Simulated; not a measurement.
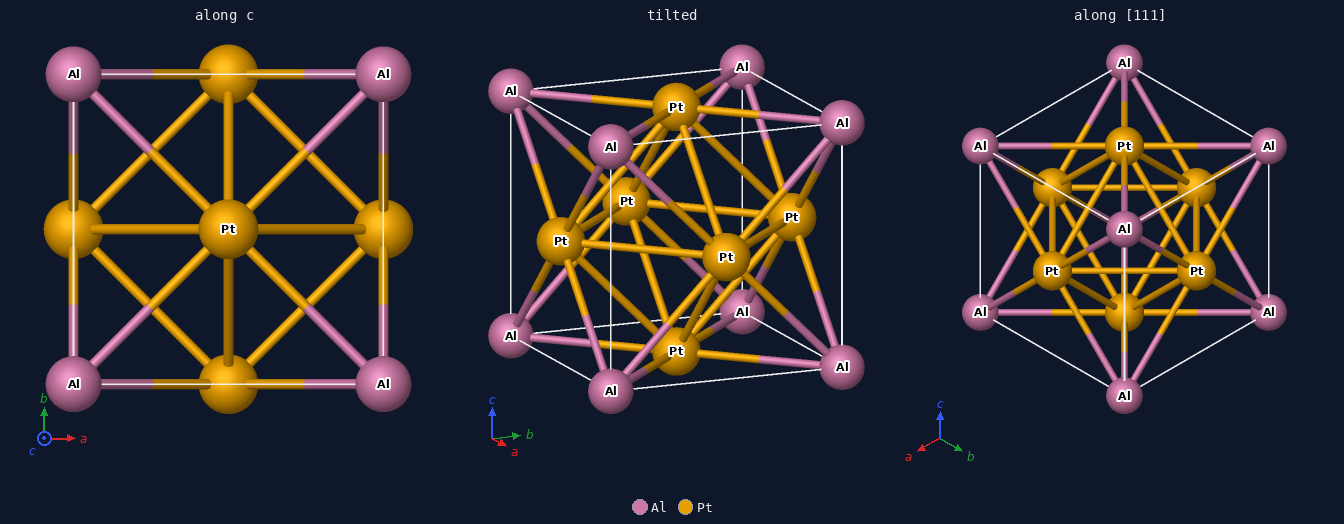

We look at a ball-and-stick model of the crystal along the c axis, slightly off an axis and along [111]. Atoms at the boundary of the conventional unit cell (the box) are drawn once for each face, edge or corner they touch.

The box has a = 3.921 Å, b = 3.921 Å, c = 3.921 Å, α = 90.00°, β = 90.00°, γ = 90.00°.

The bonds drawn are Al–Pt up to 3.11 Å, Pt–Pt up to 3.11 Å (cut-off distances).

Question: Find the formula by counting the atoms in the cell.

Answer: AlPt3. The cell holds 1 Al, 3 Pt, counting shared atoms by their share.

Question: State the space group and its number.

Answer: Pm-3m (No. 221), with Al on 1a and Pt on 3c.

Question: Which known structure type is this?

Answer: Cu₃Au (L1₂) type.

Question: What kind of network do the bonds form?

Answer: The bonds build a three-dimensional framework.

The model was built from a structure listed in the Materials Project. Earlier steps of the study may have refined or changed the cell and positions. It was set up as input for a calculation with the program.

Time and hardware: the PBE phonon run behind this was stopped at its time limit after 35 min of wall time on one thread of Arm Neoverse V2, with a peak memory of 2.2 GiB. The host was shared with other jobs. The program was a development build.
